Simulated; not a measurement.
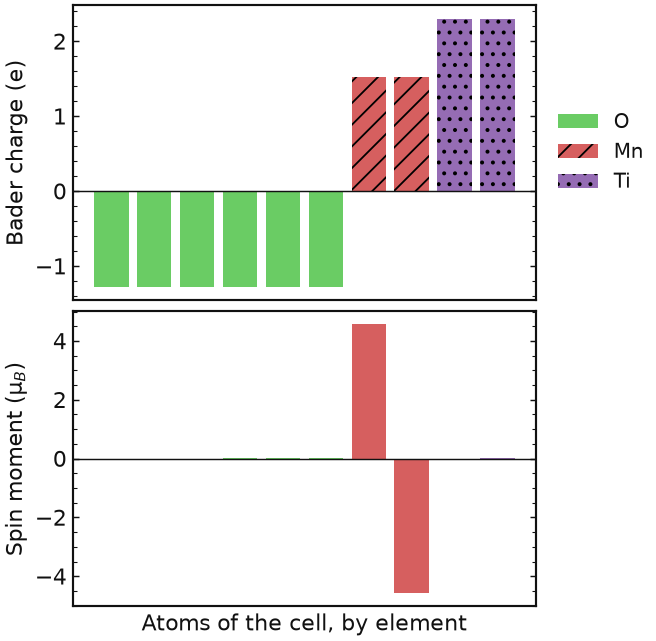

Bader charges of the atoms (positive: electrons lost), with their spin moments below.

Structure: TiMnO3, space group R-3, 10 atoms in the cell.

Method: DFT with PBE, PAW plane waves, Ueff = 3.43 eV on Mn d; Ueff = 3.18 eV on Ti d, spin-polarised, 4×4×4 k mesh, 420 eV cutoff.

Q: What are the charges by element?

A: The Bader charges are Ti +2.30 e, Mn +1.52 e and O −1.28 e. Summed over the cell, Ti gives up most (4.6 e) and O takes most (7.7 e).

Q: Which atoms carry the moments, and how are they ordered?

A: The largest moments sit on Mn, up to 4.6 μB, 1 up and 1 down; the cell's net moment is 0.0 μB.

The atoms aren't at rest in this cell (largest force 0.6 eV/Å), so the relaxed material can differ. The cell is at 16 GPa in this functional.

Time and hardware: the run behind this (10 atoms in its input) took 73 s (wall time) on 2 threads (processor not recorded). The program was a development build.
